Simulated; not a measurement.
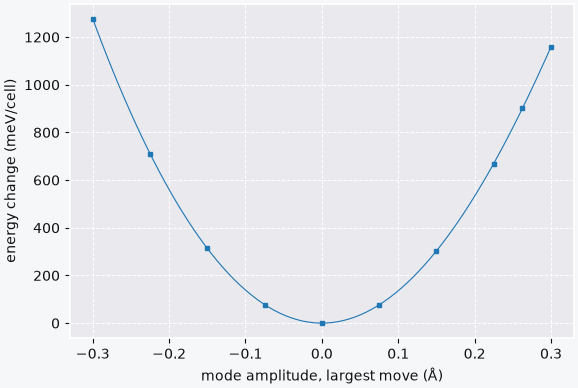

The picture above shows the energy change against mode amplitude for Ti₂AlC, space group P6_3/mmc (No. 194).

Starting cell:
```yaml
crystal:
  lattice:
    - [3.03791, 0.00000, 0.00000]
    - [-1.51895, 2.63091, 0.00000]
    - [0.00000, 0.00000, 13.63650]
  atoms:
    - { symbol: Ti, position: [0.33333, 0.66667, 0.08328] }
    - { symbol: Ti, position: [0.66667, 0.33333, 0.58328] }
    - { symbol: Ti, position: [0.66667, 0.33333, 0.91672] }
    - { symbol: Ti, position: [0.33333, 0.66667, 0.41672] }
    - { symbol: Al, position: [0.33333, 0.66667, 0.75000] }
    - { symbol: Al, position: [0.66667, 0.33333, 0.25000] }
    - { symbol: C, position: [0.00000, 0.00000, 0.00000] }
    - { symbol: C, position: [0.00000, 0.00000, 0.50000] }
```

Displacement pattern for amplitude 1 (x, y, z for each atom, in the order of the cell):
| atom | x | y | z |
| --- | --- | --- | --- |
| Ti1 | 0.02 | 0.02 | 0.00 |
| Ti2 | 0.71 | 0.71 | 0.00 |
| Ti3 | −0.02 | −0.02 | 0.00 |
| Ti4 | −0.71 | −0.71 | 0.00 |
| Al5 | −0.15 | −0.15 | 0.00 |
| Al6 | 0.15 | 0.15 | 0.00 |
| C7 | 0.00 | 0.00 | 0.00 |
| C8 | 0.00 | 0.00 | 0.00 |

Calculation: a normal mode of the cell frozen into a crystal at growing amplitude, by plane-wave density functional theory with PAW datasets, free energies less that of the undisturbed cell, pressure positive in compression; scalar-relativistic. Level: PBEsol, no spin polarisation.

| setting | value |
| --- | --- |
| wave cutoff | 420 eV |
| k mesh | 18×18×4 |
| occupations | Gaussian |
| smearing width | 0.15 eV |
| k shift | (0, 0, 0) (mesh steps) |
| start | relaxed |

From this curve and the settings, what does the calculation give for the force along the mode and pressure at the same points?

The force along the mode falls from 8.7 eV/Å at mode amplitude −0.3000 Å to −7.2 eV/Å at 0.3000 Å, and changes sign near 0.000 Å. The pressure goes from 4.514 GPa at mode amplitude −0.3000 Å to 4.037 GPa at 0.3000 Å, not monotonically, with a low of −0.003 GPa at 0.0000 Å.

```json
{"mode amplitude, largest move (Å)": "-0.3000", "force along the mode (eV/Å)": "8.7", "pressure (GPa)": "4.514"}
{"mode amplitude, largest move (Å)": "-0.2250", "force along the mode (eV/Å)": "6.4", "pressure (GPa)": "2.547"}
{"mode amplitude, largest move (Å)": "-0.1500", "force along the mode (eV/Å)": "4.2", "pressure (GPa)": "1.129"}
{"mode amplitude, largest move (Å)": "-0.0750", "force along the mode (eV/Å)": "2.1", "pressure (GPa)": "0.279"}
{"mode amplitude, largest move (Å)": "0.0000", "force along the mode (eV/Å)": "0.0", "pressure (GPa)": "-0.003"}
{"mode amplitude, largest move (Å)": "0.0750", "force along the mode (eV/Å)": "-2.0", "pressure (GPa)": "0.272"}
{"mode amplitude, largest move (Å)": "0.1500", "force along the mode (eV/Å)": "-4.0", "pressure (GPa)": "1.073"}
{"mode amplitude, largest move (Å)": "0.2250", "force along the mode (eV/Å)": "-5.8", "pressure (GPa)": "2.353"}
{"mode amplitude, largest move (Å)": "0.2625", "force along the mode (eV/Å)": "-6.5", "pressure (GPa)": "3.150"}
{"mode amplitude, largest move (Å)": "0.3000", "force along the mode (eV/Å)": "-7.2", "pressure (GPa)": "4.037"}
```

Time and hardware: 10 of the runs behind this (PBEsol single point; inputs of 8 atoms) needed 6.2 to 26 s of wall time each (median 21 s), on 2 threads of AMD EPYC 9R45 (Zen 5). Launch command: `dft run input.yaml --threads 2 --pin off --max-ram 5120MiB --backend cpu --events-out ev --progress --plain --runs-dir out`. The hosts were shared, so the times are rough. The program was a development build.
